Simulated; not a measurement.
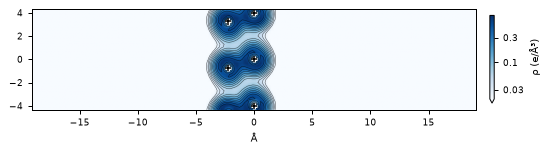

The valence electron density on a plane through atoms (crosses mark nuclei in the plane).

The calculation used DFT r2SCAN, scalar-relativistic, plane waves, PAW.

Candidates:
A. P, a = 3.54 Å, b = 37.55 Å, c = 3.99 Å, α = 90.00°, β = 90.00°, γ = 90.00°. Space group Pmna; a cell that goes back to a database of computed crystals (as listed there, or changed since), not necessarily the ambient phase; not relaxed (largest force 1.8 eV/Å).
B. ZrS, a = 3.71 Å, b = 5.25 Å, c = 3.71 Å, α = 90.00°, β = 90.00°, γ = 90.00°. Space group Imm2; changed on purpose from its base cell (all S atoms moved -0.150 Å, as atom 2 towards its neighbour atom 2 (S) at 3.712 A); not relaxed (largest force 0.8 eV/Å).

Which system is this?

Answer. Candidate A: P on the (100) plane of the conventional cell, which holds P. P–P (2.35 Å): ρ at the midpoint is about 0.63 e/Å³.

Timing: of two timed runs behind this (r2SCAN single point; inputs of 2 to 4 atoms), the shorter took 44 s of wall time and the longer 2.7 min, on one thread of Arm Neoverse V2 or Intel Xeon at 2.5 GHz (Skylake/Cascade Lake). The hosts were shared with other jobs. The program was a development build.
